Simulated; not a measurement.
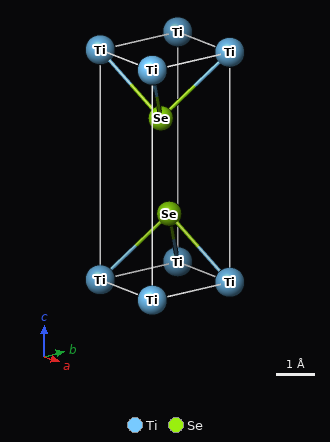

*The structure as given in the input (ball-and-stick view of the cell of the calculation, seen slightly off an axis).*

## Single-point calculation, with input and output: TiSe2

TiSe2 (P-3m1, 3 atoms in the cell), computed with DFT PBE+D3(BJ), scalar-relativistic, plane waves, PAW, no spin polarisation.

The structure derives from an entry of the Crystallography Open Database. Figures and captions count atoms from 1; the log counts them from 0 in places.

### Input
```yaml
crystal:
  lattice:
    - [3.5156, 0.0, 0.0]
    - [-1.7578, 3.0445989095, 0.0]
    - [0.0, 0.0, 6.2964]
  atoms:
    - { symbol: Ti, position: [0.0, 0.0, 0.0] }
    - { symbol: Se, position: [0.3333333333, 0.6666666667, 0.2646433174] }
    - { symbol: Se, position: [0.6666666667, 0.3333333333, 0.7353566826] }
basis:
  ecutwfc: 520.0
kpoints:
  mp_grid: { grid: [15, 15, 8] }
hamiltonian:
  xc: pbe
  dispersion: d3bj
scf:
  occupations: { method: gaussian, width: 0.15 }
output:
  forces: true
  stress: true
  eigenvalues: true
  write_density: true
  write_potential: true
  elf: true
  volumetric_format: npy
```

Machine: 2 threads of Arm Neoverse V2, 24 GiB of memory available, shared host.

Launch command:
```bash
dft run input.yaml --threads 2 --pin off --max-ram 4096MiB --backend cpu --events-out ev --progress --plain --runs-dir out
```

### What the program printed
```
Engine: dft, aarch64-unknown-linux-gnu
Pseudopotentials: kind: paw
Pseudopotential: Ti, paw, valence charge 12, recommended cutoff 420 eV (normal), Ti.paw
Pseudopotential: Se, paw, valence charge 16, recommended cutoff 420 eV (normal), Se.paw
Functional definition: PBE
  parameter kappa = 0.804
  parameter beta = 0.06672455060314922
  exchange = pbe_x(kappa = kappa, mu = beta*pi^2/3)
  correlation = pbe_c(beta = beta)
Crystal: 3 atoms, lattice volume = 67.394 Å³
Basis set: ecut = 520 eV, 1859 PW (Γ), exchange–correlation on 54×54×96 points (8 copies of the dense FFT grid, shifted against one another)
Bands: 27, of which v1, the nominal top of the filled ones, is band 22 counted from 1 (21 counted from 0)
Symmetry: 12 space group operations
Space group: P-3m1 (ITA 164), of the structure as read, at distance tolerance 4.1e-5 Å
k-points: 192 of 1800
Non-local potential: Ti, projectors of the file, l = 0: 3, l = 1: 2, l = 2: 3, l = 3: 1
Non-local potential: Se, projectors of the file, l = 0: 2, l = 1: 2, l = 2: 3, l = 3: 1
PAW form: soft (Blöchl's): semilocal exchange-correlation on the pseudo side does not see the compensation charge
PAW one-centre angular grid: Ti, 590 points (default); XC on 64 Gauss nodes
PAW one-centre angular grid: Se, 590 points (default); XC on 64 Gauss nodes
Initial density: superposition of atomic densities (neutral atoms: chi_scale 0, normalization atom), corrected by the library's trained network
Initial wavefunctions: pseudopotential atomic-orbital guess
Functional: x = pbe(κ = 0.804, μ = 0.2195149727645171), c = pbe(β = 0.06672455060314922)
SCF iter   1: F=—  HF=-13442.300501 eV  |F-HF|=—  |Δ(HF+E_count)|=         —  Δρ=2.13e-3  dr2=6.83e-3  ethr=1.77e-3  ⟨swp⟩=5.1  Hψ=18604  notcnv=0
preconditioner: auto → LDOS  [metal: Δε(μ)=0.019 eV  Ē_g=6.892 eV  σ=0.150 eV  W_gap=0.07  n_scr=22 (ndim 8)  ℏωp=18.1 eV  f_vac=0.029  D(μ)=1.01/eV (n_scr^D=2)  β→1.0]
SCF iter   2: F=—  HF=-13442.303191 eV  |F-HF|=—  |Δ(HF+E_count)|=   2.69e-3  Δρ=3.39e-3  dr2=2.14e-2  ethr=1.55e-5  ⟨swp⟩=2.0  Hψ=7712  notcnv=0
SCF iter   3: F=—  HF=-13442.301191 eV  |F-HF|=—  |Δ(HF+E_count)|=   2.00e-3  Δρ=2.57e-4  dr2=9.09e-5  ethr=1.55e-5  ⟨swp⟩=2.0  Hψ=6295  notcnv=0  defer=5
SCF iter   4: F=—  HF=-13442.301153 eV  |F-HF|=—  |Δ(HF+E_count)|=   3.77e-5  Δρ=5.60e-5  dr2=5.06e-6  ethr=2.06e-7  ⟨swp⟩=2.0  Hψ=6586  notcnv=0  defer=5
SCF iter   5: F=—  HF=-13442.301152 eV  |F-HF|=—  |Δ(HF+E_count)|=   8.65e-7  Δρ=2.31e-5  dr2=5.57e-7  ethr=1.15e-8  ⟨swp⟩=2.2  Hψ=7416  notcnv=0  defer=5
SCF iter   6: F=-13442.301152 eV  HF=-13442.301152 eV  |F-HF|=3.17e-8  |Δ(HF+E_count)|=   1.32e-7  Δρ=4.41e-6  dr2=4.24e-8  ethr=2.27e-10  ⟨swp⟩=9.4  Hψ=33606  notcnv=0
SCF 1 converged in 6 iterations: F = -13442.301152 eV  dr2 = 4.24e-8
  Residual-converged pass: ⟨swp⟩=1.0  Hψ=5954  notcnv=0  max |occ|·‖R‖ = 7.1e-9 eV (tolerance 1.0e-8 eV)  dr2=4.24e-8  dr2_onsite=1.13e-9  max |Δocc| = 6.2e-11
  greatest PAW one-centre occupation: 1.000 electrons in one spin orbital (limit 2), on the Se atom at site 2 (counted from 0), in its partial waves of l = 2
```

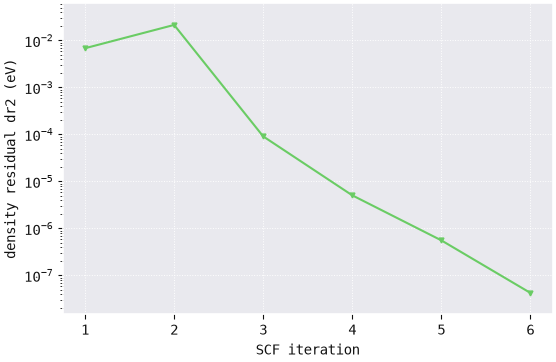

*Convergence of the self-consistent field: density residual dr2 against the SCF iteration.*

The residual comes down, with one marked jump up, by a factor of about 3, at step 2.

```
SCF converged after 6 iterations
Free energy (F): -13442.301152 eV
Harris-Foulkes:  -13442.301152 eV  (|F-HF|=3.17e-8)
Internal energy: -13442.289450 eV  (E = F + TS)
E sigma→0 (E₀):  -13442.295301 eV
Entropy (-TS):   -0.011702 eV (-3.901 meV/atom)
Fermi energy:    9.115736 eV
--- Per-component energies (eV) ---
  E_band       = -942.284906
  E_kinetic    = 505.611172
  E_local      = -5768.401360  (includes V_loc(G=0)·N_el)
  E_nonlocal   = -1184.245725
  E_hartree    = 2777.192791
  E_xc         = -305.491237
  E_vxc        = -317.765667  (∫ρ·V_xc dr)
  E_paw        = -4869.405280  (= ΣΔE_a)
  E_vpaw       = 268.127822  (= ΣTr[D̂ρ^β])
  E_aug_tail   = -0.000358  (compensation charges beyond the density's cutoff)
  E_ewald      = -4596.317405
  E_disp       = -1.232049  (pairwise vdW)
  E_smearing   = -0.011702  (= −TS)
  E_closure    = 0.000000  (closes the sum)
  Σ components = -13442.301152   (vs F -13442.301152, Δ=0.00e0)
--- Forces (eV/Å), atoms counted from 1 ---
  atom   1  Ti    -0.00000000     0.00000000     0.00000000
  atom   2  Se     0.00000000     0.00000000    -1.10677782
  atom   3  Se    -0.00000000    -0.00000000     1.10677782
  max |Σ_I F_I| component: 2.31e-18 eV/Å
--- Stress (GPa, compression-positive) ---
       -5.262343       0.000000       0.000000
        0.000000      -5.262343       0.000000
        0.000000       0.000000     -10.181104
  P = ⅓ Tr σ = -6.9019 GPa (-69.019 kbar)
--- Band table (eV; the first three rows and the last of 192) ---
  k-point 0: bands = ["-48.4918", "-38.1393", "-38.1393", "-38.1393", "-38.1393", "-38.1281", "-38.1281", "-38.1277", "-38.1277", "-38.1218", "-38.1214", "-24.6951", "-24.6951", "-24.6873", "-4.5722", "-3.4213", "3.9300", "7.3832", "7.3832", "8.9816", "9.5444", "9.7130", "9.7130", "9.8165", "9.8165", "12.1284", "12.1284"]
  k-point 1: bands = ["-48.4918", "-38.1393", "-38.1393", "-38.1392", "-38.1392", "-38.1281", "-38.1281", "-38.1277", "-38.1277", "-38.1217", "-38.1214", "-24.6951", "-24.6951", "-24.6873", "-4.5381", "-3.4755", "4.0630", "7.3907", "7.3907", "8.5140", "9.7111", "9.7111", "9.7777", "9.7839", "9.7839", "12.1707", "12.1707"]
  k-point 2: bands = ["-48.4918", "-38.1394", "-38.1394", "-38.1392", "-38.1392", "-38.1280", "-38.1280", "-38.1277", "-38.1277", "-38.1217", "-38.1214", "-24.6951", "-24.6951", "-24.6874", "-4.4393", "-3.6217", "4.4404", "7.4094", "7.4094", "7.7102", "9.6991", "9.6991", "9.7155", "9.7155", "9.9863", "12.2703", "12.2703"]
  k-point 191: bands = ["-48.4837", "-38.1386", "-38.1382", "-38.1382", "-38.1380", "-38.1284", "-38.1283", "-38.1283", "-38.1277", "-38.1205", "-38.1205", "-24.7535", "-24.7535", "-24.6669", "-2.8654", "-2.8654", "5.1727", "5.1727", "5.5347", "6.0372", "7.0378", "7.0378", "10.3009", "10.3009", "10.4752", "12.3201", "12.3201"]
```

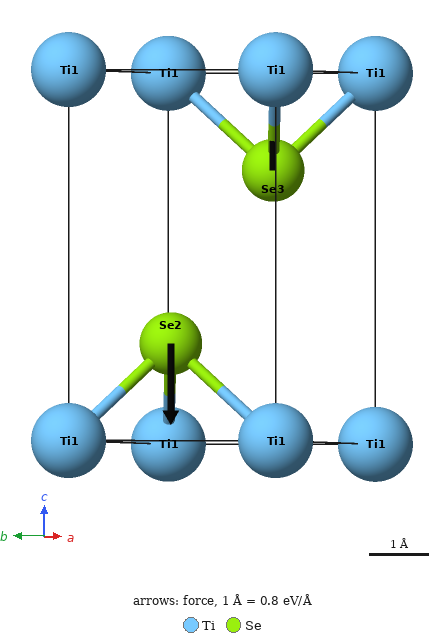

*Forces on the atoms as black arrows (ball-and-stick view of the cell of the calculation, seen at an oblique angle; atoms are numbered from 1 in the order of the input).*

The largest act on Se2, Se3 (1.11 eV/Å). The geometry is not a stationary point of this energy.

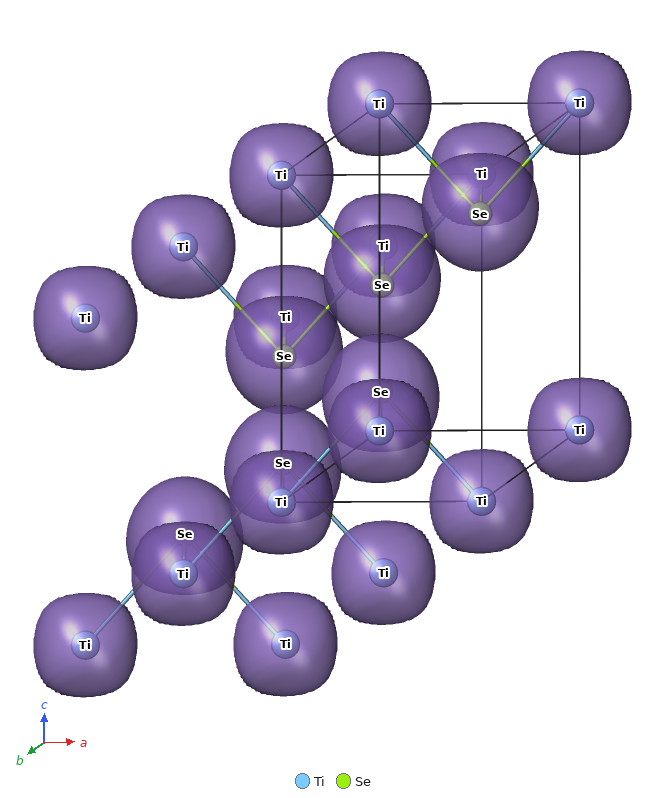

*Isosurface of the valence charge density (pseudo) at 0.5 e/Å³ (purple), seen at an oblique angle. Sticks mark near contacts. The outline is the cell set on symmetry axes.*

At this value the density breaks into separate islands; it holds about 80 % of the electrons treated as valence (semicore included). It is pinched off along the Ti–Se (2.63 Å) contacts. On the grid the lowest density along these lines, outside the cores, is 0.35 e/Å³ (Ti–Se, 2.63 Å). In a PAW calculation such maps are meaningful between the atoms, not at the nuclei.

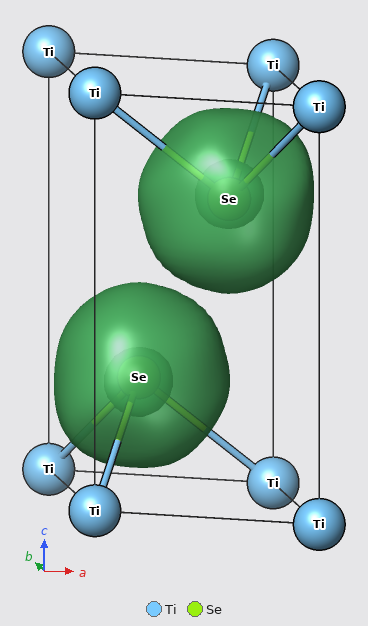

*Isosurface of the ELF at 0.6 (green), seen slightly off an axis. Only the valence region is drawn (cores and ρ < 0.01 e/Å³ removed). Sticks mark near contacts. The outline is the cell set on symmetry axes.*

Profiles from the grid: Ti–Se (2.63 Å): the ELF is about 0.55 at the midpoint; no shared pair; the contact is polar.

### Key numbers

| quantity | value |
| --- | --- |
| outcome | converged |
| space group (tolerance 0.01 Å) | P-3m1 (164) |
| electrons treated | 44 |
| free energy | −13442.3012 eV |
| Fermi energy | 9.116 eV |
| gap on the k-point mesh | none (metallic) |
| pressure | −6.90 GPa |
| largest force (length of the vector) | 1.107 eV/Å |
| wall time | 13 s (CPU time 26 s) |
| peak memory | 0.61 GiB |
